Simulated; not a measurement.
**Single-point calculation of NiO₂ (part 1 of 2)**

The run: single-point calculation of NiO₂ (C2/m, 3 atoms in the cell). Method and program: DFT, r2SCAN+U, all-electron LAPW, scalar-relativistic, Ueff = 4 eV on Ni d, spin-polarised.

The structure derives from an entry of the Crystallography Open Database. It belongs to a series of runs on one base structure; here: U = 4 eV on Ni d, LAPW. Figures and captions count atoms from 1; the log counts them from 0 in places.

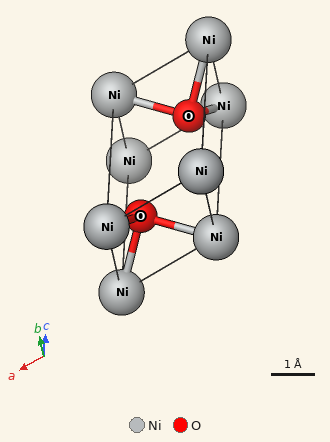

*The structure as given in the input (ball-and-stick view of the reduced cell, seen at an oblique angle).*

**Key numbers**

| quantity | value |
| --- | --- |
| outcome | converged |
| space group (tolerance 0.01 Å) | C2/m (12) |
| electrons in bands | 34 |
| free energy | −45483.9709 eV |
| Fermi energy | 7.319 eV |
| net moment of the cell | 0.00 μB |
| integrated absolute moment | 1.86 μB |
| pressure | −9.40 GPa |
| largest force (length of the vector) | 1.588 eV/Å |
| hardware | 2 threads of Arm Neoverse V1, 24 GiB of memory available, shared host |
| wall time | 22 min (CPU time 43 min) |
| peak memory | 4.6 GiB |

Warnings of the run: no lower state was ruled out.

**Input**
```yaml
crystal:
  lattice:
    - [2.4377, -1.40705, 0.0]
    - [2.4377, 1.40705, 0.0]
    - [-1.6073222799, 0.0, 4.5253057372]
  atoms:
    - { symbol: Ni, position: [0.0, 0.0, 0.0], spin: 1.5 }
    - { symbol: O, position: [0.738, 0.738, 0.231] }
    - { symbol: O, position: [0.262, 0.262, 0.769] }
magnetization:
  spin_polarized: true
kpoints:
  mp_grid: { grid: [12, 12, 7] }
scf:
  occupations: { method: fermi_dirac, width: 0.05 }
hamiltonian:
  xc: r2scan
  pseudopotentials: { kind: all_electron, lapw: { basis_error: 0.001 } }
  hubbard: { sites: [{ species: Ni, l: d, u_eff: 4 }] }
output:
  forces: true
  stress: true
  eigenvalues: true
  hubbard: { sites: [{ species: Ni, l: d }] }
  populations: true
  dos: { projected: true, de: 0.1, e_range: [-10, 8] }
```

Run as:
```bash
dft run input.yaml --threads 2 --pin off --max-ram 6144MiB --backend cpu --events-out ev --progress --plain --runs-dir out
```

**What the program printed**
```
Ni: projections on atomic orbitals take those of the free atom 1s2 2s2 2p6 3s2 3p6 3d8 4s2, of charge +0.00 (hamiltonian.pseudopotentials.projection_atoms)
O: projections on atomic orbitals take those of the free atom 1s2 2s2 2p4, of charge +0.00 (hamiltonian.pseudopotentials.projection_atoms)
LAPW: plane waves up to 10.883 Å⁻¹, error target 1.0e-3 eV per atom; small_component_spin mean_spin; O in spheres of 0.864 Å, 8 of its electrons in bands, Dirac shells []; Ni in spheres of 1.059 Å, 18 of its electrons in bands, Dirac shells [] (how accurate: hamiltonian.pseudopotentials.lapw.basis_error, Limitations)
Engine: dft, aarch64-unknown-linux-gnu
Pseudopotentials: kind: all_electron
Pseudopotential: Ni, LAPW, valence charge 18, lapw/all_electron/scalar/gaussian/Ni, Koelling and Harmon's equation, gaussian nucleus
Pseudopotential: O, LAPW, valence charge 8, lapw/all_electron/scalar/gaussian/O, Koelling and Harmon's equation, gaussian nucleus
Functional definition: r2SCAN
  parameter k0 = 0.174
  parameter k1 = 0.065
  parameter a1 = 4.9479
  exchange = r2scan_x(k0 = k0, k1 = k1, a1 = a1)
  correlation = r2scan_c
Crystal: 3 atoms, lattice volume = 31.043 Å³
Basis set: ecut = 451.2655925143805 eV, 669 PW (Γ), exchange–correlation at level 3
Bands: 22, of which v1, the nominal top of the filled ones, is band 17 counted from 1 (16 counted from 0)
Symmetry: 4 space group operations
Space group: C2/m (ITA 12), of the structure as read, at distance tolerance 3.1e-5 Å
Magnetic group: BNS 12.58 (UNI 65), of the structure as read, at distance tolerance 3.1e-5 Å
k-points: 277 of 1008
Non-local potential: Ni, projectors of the file, none
Non-local potential: O, projectors of the file, none
Initial density: superposition of atomic densities (chi_scale 0.1, normalization cell, long waves kept (reshape's long-wave potential 0.24 eV rms))
Starting moments: Σ|m| = 1.5 μB on 1 of 3 sites
Initial wavefunctions: plane waves of lowest kinetic energy (no species holds an atomic orbital)
Functional: x = r2scan, c = r2scan; τ floored in thin density (d = 2e-4 eV/Å³)
iter 1 solved again at ethr=1.01e-2 eV; its pass at ethr=1.00e-1 eV (dr2=3.45e0 eV) is discarded
SCF iter   1: F=—  HF=-45482.491710 eV  |F-HF|=—  |Δ(HF+E_count)|=         —  Δρ=4.98e-2 (↑4.92e-2 ↓4.98e-2)  dr2=3.44e0  dr2_τ=1.15e0  dr2_m=4.58e-3  M=1.377 μB ∫|m|=1.480 μB  β_m=0.30  ethr=1.01e-2  ⟨swp⟩=2.0  Hψ=80905  notcnv=0
preconditioner: auto → Kerker (q_TF=auto, 2.770 Å⁻¹)  [metal: Δε(μ)=0.001 eV  Ē_g=14.976 eV  σ=0.050 eV  W_gap=0.01  n_scr=14 (ndim 8)  ℏωp=31.3 eV  f_vac=0.103  D(μ)=6.06/eV (n_scr^D=110)]
spin=Collinear: Kerker preconditioning applied to the charge; magnetization (m = ρ↑ − ρ↓) channel mixes plain (no charge-response kernel on spin).
SCF iter   2: F=—  HF=-45483.111177 eV  |F-HF|=—  |Δ(HF+E_count)|=   6.19e-1  Δρ=5.78e-2 (↑2.86e-2 ↓5.78e-2)  dr2=1.23e0  dr2_τ=4.32e0  dr2_m=3.85e-1  M=0.084 μB ∫|m|=1.020 μB  β_m=0.30  ethr=1.01e-2  ⟨swp⟩=2.0  Hψ=36571  notcnv=0  κ⁻¹=1.0e0(r=1)
SCF iter   3: F=—  HF=-45482.994817 eV  |F-HF|=—  |Δ(HF+E_count)|=   1.16e-1  Δρ=3.35e-2 (↑2.85e-2 ↓3.35e-2)  dr2=3.19e-1  dr2_τ=6.89e-1  dr2_m=1.99e-1  M=0.025 μB ∫|m|=1.107 μB  β_m=0.30  ethr=3.60e-3  ⟨swp⟩=2.0  Hψ=37675  notcnv=0  κ⁻¹=4.6e-3(r=2)
SCF iter   4: F=—  HF=-45483.486180 eV  |F-HF|=—  |Δ(HF+E_count)|=   4.91e-1  Δρ=2.44e-2 (↑2.28e-2 ↓2.44e-2)  dr2=2.49e-1  dr2_τ=4.21e-1  dr2_m=1.05e-1  M=0.001 μB ∫|m|=1.115 μB  β_m=0.30  ethr=9.37e-4  ⟨swp⟩=2.0  Hψ=37673  notcnv=0  κ⁻¹=1.8e-3(r=3)
iter 5 solved again at ethr=4.81e-5 eV; its pass at ethr=7.31e-4 eV (dr2=1.63e-2 eV) is discarded
SCF iter   5: F=—  HF=-45483.729814 eV  |F-HF|=—  |Δ(HF+E_count)|=   2.44e-1  Δρ=1.47e-2 (↑1.29e-2 ↓1.47e-2)  dr2=1.64e-2  dr2_τ=1.69e-1  dr2_m=5.06e-2  M=0.000 μB ∫|m|=1.156 μB  β_m=0.30  ethr=4.81e-5  ⟨swp⟩=2.0  Hψ=60955  notcnv=0  κ⁻¹=4.5e-5(r=4)
SCF iter   6: F=—  HF=-45483.835091 eV  |F-HF|=—  |Δ(HF+E_count)|=   1.05e-1  Δρ=1.02e-2 (↑1.00e-2 ↓1.02e-2)  dr2=2.07e-2  dr2_τ=9.16e-2  dr2_m=2.53e-2  M=0.000 μB ∫|m|=1.170 μB  β_m=0.30  ethr=4.81e-5  ⟨swp⟩=2.0  Hψ=36958  notcnv=0  κ⁻¹=5.4e-6(r=5)
SCF iter   7: F=—  HF=-45483.889672 eV  |F-HF|=—  |Δ(HF+E_count)|=         —  Δρ=6.94e-3 (↑6.94e-3 ↓6.70e-3)  dr2=4.04e-3  dr2_τ=3.92e-2  dr2_m=1.26e-2  M=0.000 μB ∫|m|=1.192 μB  β_m=1.00  ethr=4.81e-5  ⟨swp⟩=2.0  Hψ=36498  notcnv=0  κ⁻¹=4.7e-6(r=6)
the basis was enlarged: its passes take 5.2 MiB over the memory plan, 2 of 2 planned eigensolver slots
SCF iter   8: F=—  HF=-45483.926784 eV  |F-HF|=—  |Δ(HF+E_count)|=   3.71e-2  Δρ=2.25e-3 (↑1.40e-3 ↓2.25e-3)  dr2=7.73e-4  dr2_τ=1.57e-3  dr2_m=8.85e-4  M=0.000 μB ∫|m|=1.254 μB  β_m=1.00  ethr=1.19e-5  ⟨swp⟩=2.7  Hψ=37140  notcnv=0  κ⁻¹=1.8e-6(r=7)
SCF iter   9: F=—  HF=-45483.938484 eV  |F-HF|=—  |Δ(HF+E_count)|=   1.17e-2  Δρ=2.00e-3 (↑9.94e-4 ↓2.00e-3)  dr2=7.24e-4  dr2_τ=1.85e-3  dr2_m=6.06e-4  M=0.000 μB ∫|m|=1.309 μB  β_m=1.00  ethr=2.27e-6  ⟨swp⟩=2.5  Hψ=35664  notcnv=0  κ⁻¹=2.7e-7(r=8)
SCF iter  10: F=—  HF=-45483.945522 eV  |F-HF|=—  |Δ(HF+E_count)|=   7.04e-3  Δρ=1.92e-3 (↑6.35e-4 ↓1.92e-3)  dr2=8.21e-4  dr2_τ=1.83e-3  dr2_m=4.57e-4  M=0.000 μB ∫|m|=1.358 μB  β_m=1.00  ethr=2.13e-6  ⟨swp⟩=2.0  Hψ=35023  notcnv=0  κ⁻¹=2.9e-7(r=8)
SCF iter  11: F=—  HF=-45483.950000 eV  |F-HF|=—  |Δ(HF+E_count)|=   4.48e-3  Δρ=1.37e-3 (↑9.04e-4 ↓1.37e-3)  dr2=1.36e-4  dr2_τ=1.37e-3  dr2_m=3.63e-4  M=0.000 μB ∫|m|=1.401 μB  β_m=1.00  ethr=2.13e-6  ⟨swp⟩=2.0  Hψ=35331  notcnv=0  κ⁻¹=7.1e-7(r=8)
SCF iter  12: F=—  HF=-45483.953370 eV  |F-HF|=—  |Δ(HF+E_count)|=   3.37e-3  Δρ=1.22e-3 (↑1.22e-3 ↓8.79e-4)  dr2=4.55e-5  dr2_τ=1.19e-3  dr2_m=3.10e-4  M=0.000 μB ∫|m|=1.441 μB  β_m=1.00  ethr=4.00e-7  ⟨swp⟩=2.5  Hψ=36817  notcnv=0  κ⁻¹=3.8e-7(r=8)
SCF iter  13: F=—  HF=-45483.956060 eV  |F-HF|=—  |Δ(HF+E_count)|=   2.69e-3  Δρ=1.26e-3 (↑6.48e-4 ↓1.26e-3)  dr2=1.90e-4  dr2_τ=9.33e-4  dr2_m=2.52e-4  M=0.000 μB ∫|m|=1.477 μB  β_m=1.00  ethr=1.34e-7  ⟨swp⟩=2.7  Hψ=37610  notcnv=0  κ⁻¹=4.7e-6(r=8)
SCF iter  14: F=—  HF=-45483.958273 eV  |F-HF|=—  |Δ(HF+E_count)|=   2.21e-3  Δρ=1.05e-3 (↑7.31e-4 ↓1.05e-3)  dr2=5.37e-5  dr2_τ=8.34e-4  dr2_m=2.22e-4  M=0.000 μB ∫|m|=1.511 μB  β_m=1.00  ethr=1.34e-7  ⟨swp⟩=2.8  Hψ=37235  notcnv=0  κ⁻¹=6.6e-6(r=8)
SCF iter  15: F=—  HF=-45483.960167 eV  |F-HF|=—  |Δ(HF+E_count)|=   1.89e-3  Δρ=9.40e-4 (↑6.93e-4 ↓9.40e-4)  dr2=2.78e-5  dr2_τ=7.13e-4  dr2_m=1.89e-4  M=0.000 μB ∫|m|=1.542 μB  β_m=0.30  ethr=1.34e-7  ⟨swp⟩=3.0  Hψ=36645  notcnv=0
Mixer restart at iter 15: flushing history
spin-set hold released at iteration 15 (site moments' squared step at or under half its running peak, from the soft ceiling on): the magnetisation degrees of freedom join the quasi-Newton model from the next iteration; the mixer history was flushed
SCF iter  16: F=—  HF=-45483.961361 eV  |F-HF|=—  |Δ(HF+E_count)|=   1.19e-3  Δρ=9.76e-4 (↑9.68e-4 ↓9.76e-4)  dr2=2.73e-6  dr2_τ=1.03e-3  dr2_m=2.67e-4  M=0.000 μB ∫|m|=1.558 μB  β_m=0.30  ethr=8.19e-8  ⟨swp⟩=2.1  Hψ=34989  notcnv=0  κ⁻¹=1.0e0(r=1)
SCF iter  17: F=—  HF=-45483.960794 eV  |F-HF|=—  |Δ(HF+E_count)|=   5.67e-4  Δρ=9.80e-4 (↑9.80e-4 ↓8.72e-4)  dr2=6.12e-6  dr2_τ=9.76e-4  dr2_m=2.43e-4  M=0.000 μB ∫|m|=1.550 μB  β_m=0.30  ethr=8.03e-9  ⟨swp⟩=2.7  Hψ=35682  notcnv=0  κ⁻¹=1.3e-1(r=2)
SCF iter  18: F=—  HF=-45483.959551 eV  |F-HF|=—  |Δ(HF+E_count)|=   1.24e-3  Δρ=8.91e-4 (↑8.07e-4 ↓8.91e-4)  dr2=4.86e-6  dr2_τ=7.78e-4  dr2_m=2.04e-4  M=0.000 μB ∫|m|=1.532 μB  β_m=0.30  ethr=8.03e-9  ⟨swp⟩=3.0  Hψ=40038  notcnv=0  κ⁻¹=3.0e-3(r=3)
SCF iter  19: F=—  HF=-45483.969903 eV  |F-HF|=—  |Δ(HF+E_count)|=   1.04e-2  Δρ=7.96e-4 (↑5.22e-4 ↓7.96e-4)  dr2=7.75e-5  dr2_τ=4.58e-4  dr2_m=1.10e-4  M=0.000 μB ∫|m|=1.939 μB  β_m=0.30  ethr=8.03e-9  ⟨swp⟩=4.0  Hψ=54291  notcnv=0  κ⁻¹=4.8e-6(r=4)
SCF iter  20: F=—  HF=-45483.970082 eV  |F-HF|=—  |Δ(HF+E_count)|=   1.79e-4  Δρ=4.95e-4 (↑4.32e-4 ↓4.95e-4)  dr2=1.09e-5  dr2_τ=2.04e-4  dr2_m=5.86e-5  M=0.000 μB ∫|m|=1.782 μB  β_m=0.30  ethr=8.03e-9  ⟨swp⟩=4.0  Hψ=49737  notcnv=0  κ⁻¹=3.2e-6(r=5)
SCF iter  21: F=—  HF=-45483.970695 eV  |F-HF|=—  |Δ(HF+E_count)|=   6.13e-4  Δρ=2.20e-4 (↑2.14e-4 ↓2.20e-4)  dr2=1.71e-6  dr2_τ=5.27e-5  dr2_m=1.30e-5  M=0.000 μB ∫|m|=1.896 μB  β_m=0.30  ethr=8.03e-9  ⟨swp⟩=4.0  Hψ=47990  notcnv=0  κ⁻¹=1.6e-7(r=6)
SCF iter  22: F=—  HF=-45483.970785 eV  |F-HF|=—  |Δ(HF+E_count)|=   9.00e-5  Δρ=1.68e-4 (↑1.68e-4 ↓1.24e-4)  dr2=1.20e-6  dr2_τ=2.43e-5  dr2_m=5.97e-6  M=0.000 μB ∫|m|=1.839 μB  β_m=0.30  ethr=5.03e-9  ⟨swp⟩=3.6  Hψ=43921  notcnv=0  κ⁻¹=3.7e-8(r=7)
SCF iter  23: F=—  HF=-45483.970832 eV  |F-HF|=—  |Δ(HF+E_count)|=   4.72e-5  Δρ=7.83e-5 (↑7.46e-5 ↓7.83e-5)  dr2=1.87e-7  dr2_τ=6.31e-6  dr2_m=1.63e-6  M=0.000 μB ∫|m|=1.850 μB  β_m=0.30  ethr=3.54e-9  ⟨swp⟩=3.0  Hψ=41196  notcnv=0  κ⁻¹=3.5e-8(r=8)
SCF iter  24: F=—  HF=-45483.970846 eV  |F-HF|=—  |Δ(HF+E_count)|=   1.35e-5  Δρ=4.29e-5 (↑4.02e-5 ↓4.29e-5)  dr2=4.40e-8  dr2_τ=1.87e-6  dr2_m=4.83e-7  M=0.000 μB ∫|m|=1.856 μB  β_m=0.30  ethr=5.51e-10  ⟨swp⟩=3.0  Hψ=41929  notcnv=0  κ⁻¹=2.2e-7(r=8)
SCF iter  25: F=—  HF=-45483.970851 eV  |F-HF|=—  |Δ(HF+E_count)|=   4.83e-6  Δρ=2.32e-5 (↑8.88e-6 ↓2.32e-5)  dr2=8.32e-8  dr2_τ=3.51e-7  dr2_m=7.23e-8  M=0.000 μB ∫|m|=1.865 μB  β_m=0.30  ethr=1.29e-10  ⟨swp⟩=3.6  Hψ=43870  notcnv=0  κ⁻¹=7.8e-8(r=8)
SCF iter  26: F=—  HF=-45483.970851 eV  |F-HF|=—  |Δ(HF+E_count)|=   5.47e-7  Δρ=1.05e-5 (↑6.96e-6 ↓1.05e-5)  dr2=7.38e-9  dr2_τ=8.79e-8  dr2_m=2.13e-8  M=0.000 μB ∫|m|=1.861 μB  β_m=0.30  ethr=1.29e-10  ⟨swp⟩=3.0  Hψ=42653  notcnv=0  κ⁻¹=2.9e-8(r=8)
SCF iter  27: F=-45483.970852 eV  HF=-45483.970852 eV  |F-HF|=3.73e-9  |Δ(HF+E_count)|=   2.36e-7  Δρ=2.26e-6 (↑2.26e-6 ↓2.07e-6)  dr2=7.21e-10  dr2_τ=3.76e-9  dr2_m=1.18e-9  M=0.000 μB ∫|m|=1.863 μB  ethr=2.17e-11  ⟨swp⟩=3.0  Hψ=42670  notcnv=0
SCF 1 converged in 27 iterations: F = -45483.970852 eV  dr2 = 7.21e-10
Initial density: read from a saved state, or passed on in memory by an earlier SCF of this step, an earlier step, the calling program or the single point that the run made first
Starting moments: Σ|m| = 1.5 μB on 1 of 3 sites; this step starts from the density that it was given
```
